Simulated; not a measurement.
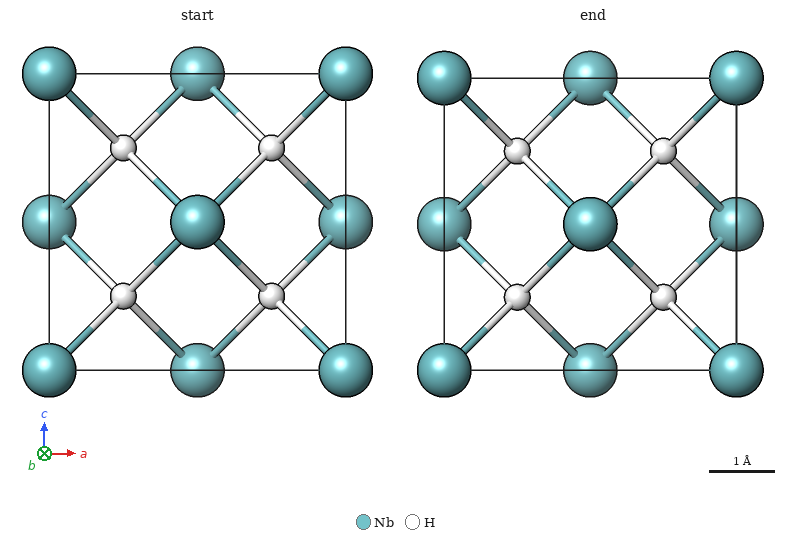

The structure of solid NbH2 (set up in Fm-3m) (coarse preliminary run) before (left) and after (right) a relaxation, at one scale.

Style: ball-and-stick. Shown: the conventional cell (4 times the calculation's cell), along the b axis. Lengths and directions refer to the drawn axes.

These are results of DFT PBE+D3(BJ), scalar-relativistic, plane waves, PAW, not measurements. Set-up: plane-wave cutoff 420 eV; k-point mesh 6 × 6 × 6; occupations gaussian; smearing width 0.1 eV; no spin polarisation; cell and atoms relaxed; force threshold 0.04 eV/Å; at most 70 steps.

What changed between the two?

Answer. After 2 accepted moves (4 points after the start) the energy has fallen by 8.4 meV per atom. All forces vanish by symmetry, so only the cell relaxes. Pressure: −7.68 GPa at the start and 0.03 GPa at the end. The line search rejected the trial step at point 1 of the run, counted from 0. At 1 point the geometry stayed and the basis and grid were re-selected for the new cell (energy shift of 0.4 meV per atom at most each time). The atoms keep their places relative to the cell (all moves are under 0.005 Å). Cell: a = b = c 4.569 → 4.503 Å (−1.4 %). Volume −4.3 %. Near-neighbour distances that change, for instance: Nb–Nb 3.231 → 3.184 Å, H–Nb 1.978 → 1.950 Å. The space group stays Fm-3m (No. 225).

Run time: the PBE+D3(BJ) cell relaxation behind this (3 atoms in its input) took 2.9 s of wall time on one thread of Intel Xeon Platinum 8488C (Sapphire Rapids), with a peak memory of 0.32 GiB. Command: `dft run input.yaml --threads 1 --pin off --max-ram 2048MiB --backend cpu --events-out ev --progress --plain --runs-dir out`. The host was shared, and the program was a development build.
